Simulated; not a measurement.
## Run report: Ge, geometry relaxation (part 2 of 2)

Ge (P4₃2₁2, 12 atoms in the cell); DFT PBEsol, scalar-relativistic, plane waves, PAW, no spin polarisation; cutoff 420 eV, 6×6×4 k-mesh, Gaussian smearing of 0.02 eV. The structure derives from an entry of the Crystallography Open Database.

Geometry of the input (Å; fractional positions):
```
5.9300  0.0000  0.0000
0.0000  5.9300  0.0000
0.0000  0.0000  6.9800
Ge 0.0912  0.0912  0.0000
Ge 0.4088  0.5912  0.7500
Ge 0.9088  0.9088  0.5000
Ge 0.5912  0.4088  0.2500
Ge 0.1730  0.3784  0.2486
Ge 0.1216  0.6730  0.9986
Ge 0.8270  0.6216  0.7486
Ge 0.8784  0.3270  0.4986
Ge 0.6730  0.1216  0.0014
Ge 0.6216  0.8270  0.2514
Ge 0.3270  0.8784  0.5014
Ge 0.3784  0.1730  0.7514
```

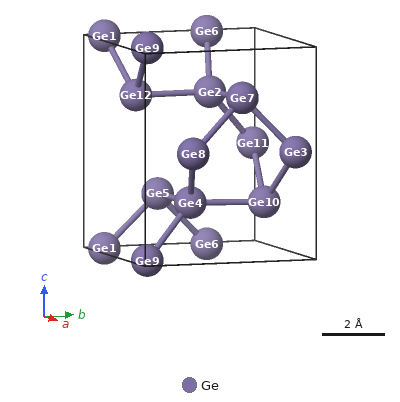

Fig. 1: The geometry at step 3 of the log (ball-and-stick view of the cell of the calculation, seen slightly off an axis; atoms are numbered from 1 in the order of the input).

## Output, continued
```
  k-point 0: bands = ["-15.1348", "-15.1072", "-15.1072", "-15.0886", "-15.0886", "-15.0881", "-15.0838", "-15.0678", "-15.0673", "-15.0673", "-15.0632", "-15.0598", "-15.0587", "-15.0325", "-15.0208", "-15.0186", "-15.0186", "-14.9957", "-14.9919", "-14.9919", "-14.9856", "-14.9856", "-14.9818", "-14.9818", "-14.9595", "-14.9547", "-14.9547", "-14.9547", "-14.9471", "-14.9298", "-14.9298", "-14.9213", "-14.9168", "-14.9071", "-14.9071", "-14.8974", "-14.8939", "-14.8939", "-14.8906", "-14.8893", "-14.8879", "-14.8640", "-14.8640", "-14.8620", "-14.8424", "-14.8424", "-14.8317", "-14.8317", "-14.8246", "-14.8199", "-14.8146", "-14.8016", "-14.7954", "-14.7954", "-14.7924", "-14.7894", "-14.7838", "-14.7525", "-14.7525", "-14.7380", "-3.3535", "-0.8671", "-0.8671", "0.0087", "0.5542", "0.5542", "0.6434", "2.8757", "3.3662", "3.3662", "3.4927", "3.9062", "5.2576", "5.5244", "5.5244", "5.7907", "6.0569", "6.3359", "6.3359", "7.4622", "8.1566", "8.2105", "8.2105", "8.9791", "10.6027", "10.8589", "10.8589", "11.7005", "12.4654", "12.8372", "12.9576", "13.4715", "13.4715", "13.5210", "14.0308", "14.0308", "15.2245", "15.2585", "15.7138", "15.7138", "15.8362"]
  k-point 1: bands = ["-15.1344", "-15.1210", "-15.0939", "-15.0872", "-15.0867", "-15.0867", "-15.0838", "-15.0728", "-15.0724", "-15.0681", "-15.0676", "-15.0650", "-15.0398", "-15.0266", "-15.0180", "-15.0164", "-15.0152", "-15.0017", "-14.9964", "-14.9949", "-14.9862", "-14.9815", "-14.9805", "-14.9800", "-14.9661", "-14.9658", "-14.9548", "-14.9498", "-14.9389", "-14.9385", "-14.9308", "-14.9235", "-14.9187", "-14.9097", "-14.9031", "-14.9004", "-14.8962", "-14.8932", "-14.8904", "-14.8878", "-14.8782", "-14.8679", "-14.8618", "-14.8596", "-14.8472", "-14.8338", "-14.8332", "-14.8284", "-14.8254", "-14.8233", "-14.8196", "-14.8059", "-14.7966", "-14.7966", "-14.7911", "-14.7838", "-14.7785", "-14.7592", "-14.7470", "-14.7395", "-3.1827", "-1.8713", "0.0464", "0.0589", "0.2617", "0.7066", "1.1674", "2.2739", "2.8734", "3.5881", "3.7653", "3.7952", "4.7193", "4.9473", "6.1142", "6.3077", "6.7157", "6.8725", "6.9147", "7.1035", "7.7190", "8.1359", "8.2660", "8.3142", "11.0576", "11.1832", "11.3459", "11.6621", "11.7006", "11.8792", "11.9208", "12.3728", "13.3958", "13.8922", "14.7200", "14.8751", "15.1871", "15.4998", "15.5083", "15.5368", "15.5691"]
  k-point 2: bands = ["-15.1307", "-15.1307", "-15.0862", "-15.0862", "-15.0853", "-15.0853", "-15.0811", "-15.0811", "-15.0724", "-15.0724", "-15.0679", "-15.0679", "-15.0199", "-15.0199", "-15.0165", "-15.0165", "-15.0105", "-15.0105", "-15.0019", "-15.0019", "-14.9868", "-14.9868", "-14.9753", "-14.9753", "-14.9677", "-14.9677", "-14.9520", "-14.9520", "-14.9447", "-14.9447", "-14.9229", "-14.9229", "-14.9196", "-14.9196", "-14.9037", "-14.9037", "-14.8929", "-14.8929", "-14.8871", "-14.8871", "-14.8706", "-14.8706", "-14.8611", "-14.8611", "-14.8372", "-14.8372", "-14.8308", "-14.8308", "-14.8275", "-14.8275", "-14.8156", "-14.8156", "-14.7960", "-14.7960", "-14.7861", "-14.7861", "-14.7677", "-14.7677", "-14.7428", "-14.7428", "-2.6777", "-2.6777", "0.1324", "0.1324", "0.6441", "0.6441", "1.6734", "1.6734", "3.1028", "3.1028", "3.7222", "3.7222", "4.7000", "4.7000", "6.3169", "6.3169", "7.1829", "7.1829", "7.2639", "7.2639", "8.0083", "8.0083", "8.4605", "8.4605", "9.9756", "9.9756", "10.6616", "10.6616", "12.6626", "12.6626", "12.6774", "12.6774", "13.8421", "13.8421", "13.8921", "13.8921", "14.8805", "14.8805", "14.9238", "14.9238", "16.4419"]
  k-point 29: bands = ["-15.1135", "-15.1135", "-15.1135", "-15.1135", "-15.0800", "-15.0800", "-15.0800", "-15.0800", "-15.0479", "-15.0479", "-15.0479", "-15.0479", "-15.0288", "-15.0288", "-15.0288", "-15.0288", "-14.9993", "-14.9993", "-14.9993", "-14.9993", "-14.9815", "-14.9815", "-14.9815", "-14.9815", "-14.9636", "-14.9636", "-14.9636", "-14.9636", "-14.9319", "-14.9319", "-14.9319", "-14.9319", "-14.9049", "-14.9049", "-14.9049", "-14.9049", "-14.8797", "-14.8797", "-14.8797", "-14.8797", "-14.8651", "-14.8651", "-14.8651", "-14.8651", "-14.8471", "-14.8471", "-14.8471", "-14.8471", "-14.8186", "-14.8186", "-14.8186", "-14.8186", "-14.8004", "-14.8004", "-14.8004", "-14.8004", "-14.7685", "-14.7685", "-14.7685", "-14.7685", "-1.1790", "-1.1790", "-1.1790", "-1.1790", "-0.1520", "-0.1520", "-0.1520", "-0.1520", "4.6644", "4.6644", "4.6644", "4.6644", "6.4618", "6.4618", "6.4618", "6.4618", "7.7960", "7.7960", "7.7960", "7.7960", "8.1969", "8.1969", "8.1969", "8.1969", "10.3932", "10.3932", "10.3932", "10.3932", "11.1315", "11.1315", "11.1315", "11.1315", "13.2806", "13.2806", "13.2806", "13.2806", "14.5944", "14.5944", "14.5944", "14.5944", "15.5476"]
--- Relaxed structure (4 steps of the walk, 4 accepted, 1 SCFs on fresh bases) ---
  F+E_penalty+E_count = -51040.63820605 eV   max|allowed force component| = 7.841e-4 eV/Å   (the final SCF, on the basis selected at the relaxed cell)
  cell:  # Å, volume = 244.7725 Å³
    - [5.924051597894202, 2.644893837872672e-33, 2.902779241373374e-19]
    - [2.644893837872672e-33, 5.924051597894202, -3.676630442732486e-33]
    - [3.416762075006118e-19, -4.327635833098273e-33, 6.974691477762532]
  atoms:
    - { symbol: Ge, position: [0.08877405146174695, 0.08877405146174698, 4.791839740130488e-19] }
    - { symbol: Ge, position: [0.4112259485382531, 0.588774051461747, 0.7500000000000001] }
    - { symbol: Ge, position: [0.9112259485382532, 0.9112259485382532, 0.5000000000000001] }
    - { symbol: Ge, position: [0.588774051461747, 0.4112259485382531, 0.25000000000000006] }
    - { symbol: Ge, position: [0.17169087826855822, 0.3695790135485212, 0.25671050568005366] }
    - { symbol: Ge, position: [0.13042098645147893, 0.6716908782685583, 1.0067105056800538] }
    - { symbol: Ge, position: [0.8283091217314418, 0.630420986451479, 0.7567105056800539] }
    - { symbol: Ge, position: [0.8695790135485211, 0.32830912173144183, 0.5067105056800537] }
    - { symbol: Ge, position: [0.6716908782685583, 0.13042098645147893, -0.006710505680053645] }
    - { symbol: Ge, position: [0.630420986451479, 0.8283091217314418, 0.24328949431994643] }
    - { symbol: Ge, position: [0.32830912173144183, 0.8695790135485211, 0.49328949431994645] }
    - { symbol: Ge, position: [0.3695790135485212, 0.17169087826855822, 0.7432894943199464] }
```

## Trajectory as extended XYZ (Å, eV, eV/Å), 5 frames, from step=1 to step=5
```
12
Lattice="5.9300 0.0000 0.0000 0.0000 5.9300 0.0000 0.0000 0.0000 6.9800" Properties=species:S:1:pos:R:3:forces:R:3 step=1 energy=-51040.57951 pressure_GPa=0.49
Ge    0.5408    0.5408    0.0000   -0.1387  -0.1387   0.0000
Ge    2.4242    3.5058    5.2350    0.1387  -0.1387   0.0000
Ge    5.3892    5.3892    3.4900    0.1387   0.1387   0.0000
Ge    3.5058    2.4242    1.7450   -0.1387   0.1387   0.0000
Ge    1.0259    2.2439    1.7352    0.0899  -0.1104   0.1414
Ge    0.7211    3.9909    6.9702    0.1104   0.0899   0.1414
Ge    4.9041    3.6861    5.2252   -0.0899   0.1104   0.1414
Ge    5.2089    1.9391    3.4802   -0.1104  -0.0899   0.1414
Ge    3.9909    0.7211    0.0098    0.0899   0.1104  -0.1414
Ge    3.6861    4.9041    1.7548    0.1104  -0.0899  -0.1414
Ge    1.9391    5.2089    3.4998   -0.0899  -0.1104  -0.1414
Ge    2.2439    1.0259    5.2448   -0.1104   0.0899  -0.1414
12
Lattice="5.9166 0.0000 0.0000 0.0000 5.9166 0.0000 0.0000 0.0000 6.9522" Properties=species:S:1:pos:R:3:forces:R:3 step=2 energy=-51040.63491 pressure_GPa=0.33
Ge    0.5197    0.5197    0.0000    0.0217   0.0217   0.0000
Ge    2.4386    3.4780    5.2141   -0.0217   0.0217   0.0000
Ge    5.3969    5.3969    3.4761   -0.0217  -0.0217   0.0000
Ge    3.4780    2.4386    1.7380    0.0217  -0.0217   0.0000
Ge    1.0089    2.1850    1.7921    0.0437  -0.0281  -0.0214
Ge    0.7733    3.9672    7.0062    0.0281   0.0437  -0.0214
Ge    4.9077    3.7316    5.2682   -0.0437   0.0281  -0.0214
Ge    5.1434    1.9494    3.5301   -0.0281  -0.0437  -0.0214
Ge    3.9672    0.7733   -0.0541    0.0437   0.0281   0.0214
Ge    3.7316    4.9077    1.6840    0.0281  -0.0437   0.0214
Ge    1.9494    5.1434    3.4220   -0.0437  -0.0281   0.0214
Ge    2.1850    1.0089    5.1601   -0.0281   0.0437   0.0214
12
Lattice="5.9274 0.0000 0.0000 0.0000 5.9274 0.0000 0.0000 0.0000 6.9789" Properties=species:S:1:pos:R:3:forces:R:3 step=3 energy=-51040.63806 pressure_GPa=-0.10
Ge    0.5247    0.5247    0.0000    0.0073   0.0073   0.0000
Ge    2.4390    3.4884    5.2342   -0.0073   0.0073   0.0000
Ge    5.4027    5.4027    3.4894   -0.0073  -0.0073   0.0000
Ge    3.4884    2.4390    1.7447    0.0073  -0.0073   0.0000
Ge    1.0173    2.1901    1.7897   -0.0065   0.0018  -0.0005
Ge    0.7736    3.9810    7.0239   -0.0018  -0.0065  -0.0005
Ge    4.9100    3.7373    5.2792    0.0065  -0.0018  -0.0005
Ge    5.1538    1.9464    3.5345    0.0018   0.0065  -0.0005
Ge    3.9810    0.7736   -0.0450   -0.0065  -0.0018   0.0005
Ge    3.7373    4.9100    1.6997   -0.0018   0.0065   0.0005
Ge    1.9464    5.1538    3.4444    0.0065   0.0018   0.0005
Ge    2.1901    1.0173    5.1892    0.0018  -0.0065   0.0005
12
Lattice="5.9241 0.0000 0.0000 0.0000 5.9241 0.0000 0.0000 0.0000 6.9747" Properties=species:S:1:pos:R:3:forces:R:3 step=4 energy=-51040.63830 pressure_GPa=-0.00
Ge    0.5259    0.5259    0.0000    0.0004   0.0004   0.0000
Ge    2.4361    3.4879    5.2310   -0.0004   0.0004   0.0000
Ge    5.3982    5.3982    3.4873   -0.0004  -0.0004   0.0000
Ge    3.4879    2.4361    1.7437    0.0004  -0.0004   0.0000
Ge    1.0171    2.1894    1.7905    0.0003  -0.0008  -0.0002
Ge    0.7726    3.9791    7.0215    0.0008   0.0003  -0.0002
Ge    4.9069    3.7346    5.2778   -0.0003   0.0008  -0.0002
Ge    5.1514    1.9449    3.5341   -0.0008  -0.0003  -0.0002
Ge    3.9791    0.7726   -0.0468    0.0003   0.0008   0.0002
Ge    3.7346    4.9069    1.6969    0.0008  -0.0003   0.0002
Ge    1.9449    5.1514    3.4405   -0.0003  -0.0008   0.0002
Ge    2.1894    1.0171    5.1842   -0.0008   0.0003   0.0002
12
Lattice="5.9241 0.0000 0.0000 0.0000 5.9241 0.0000 0.0000 0.0000 6.9747" Properties=species:S:1:pos:R:3:forces:R:3 step=5 energy=-51040.63821 pressure_GPa=-0.00
Ge    0.5259    0.5259    0.0000    0.0004   0.0004   0.0000
Ge    2.4361    3.4879    5.2310   -0.0004   0.0004   0.0000
Ge    5.3982    5.3982    3.4873   -0.0004  -0.0004   0.0000
Ge    3.4879    2.4361    1.7437    0.0004  -0.0004   0.0000
Ge    1.0171    2.1894    1.7905    0.0003  -0.0008  -0.0002
Ge    0.7726    3.9791    7.0215    0.0008   0.0003  -0.0002
Ge    4.9069    3.7346    5.2778   -0.0003   0.0008  -0.0002
Ge    5.1514    1.9449    3.5341   -0.0008  -0.0003  -0.0002
Ge    3.9791    0.7726   -0.0468    0.0003   0.0008   0.0002
Ge    3.7346    4.9069    1.6969    0.0008  -0.0003   0.0002
Ge    1.9449    5.1514    3.4405   -0.0003  -0.0008   0.0002
Ge    2.1894    1.0171    5.1842   -0.0008   0.0003   0.0002
```

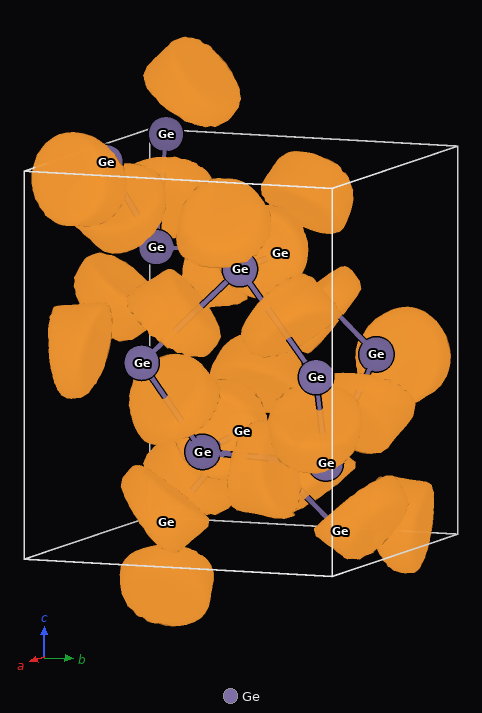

Fig. 2: Isosurface of the electron localisation function at 0.5 (orange), seen slightly off an axis. Only the valence region is drawn (cores and ρ < 0.01 e/Å³ removed). Sticks mark near contacts. The outline is the cell set on symmetry axes. The plotted fields are those of the smooth pseudo-waves, so they aren't physical inside the PAW spheres.

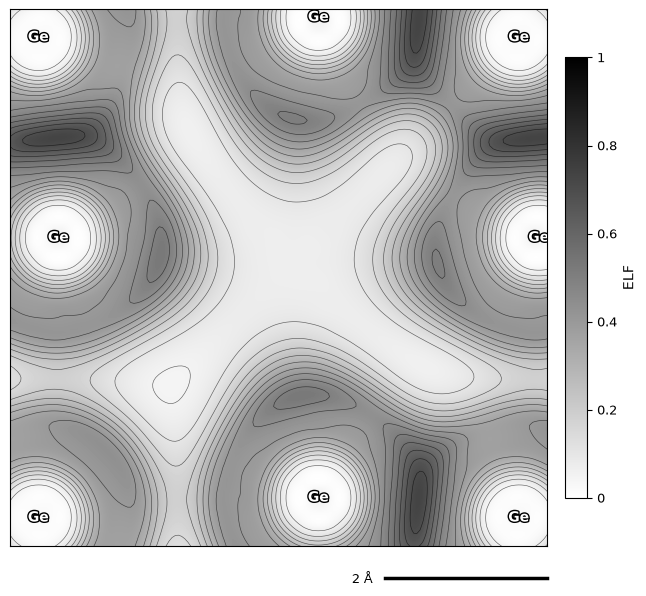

Fig. 3: Electron localisation function on the (001) plane of the conventional cell. Ge–Ge (2.48 Å): the ELF peaks at about 0.75 between the atoms, which marks a shared electron pair.

## Results in brief

- outcome: converged
- space group (tolerance 0.01 Å): P4₃2₁2 (96)
- electrons treated: 168
- free energy: −51040.6382 eV
- Fermi energy: 9.441 eV
- gap on the k-point mesh: 0.45 eV
- pressure: 0.00 GPa
- final volume: 244.77 Å³
- largest force (length of the vector) at the end: 0.001 eV/Å
- final cell: a = 5.924 Å, b = 5.924 Å, c = 6.975 Å, α = 90.00°, β = 90.00°, γ = 90.00°
- wall time: 2.9 min (CPU time 5.8 min)
- peak memory: 0.86 GiB

Hardware: 4 threads of Intel Xeon 6975P-C (Granite Rapids). The host was shared, and the program was a development build.
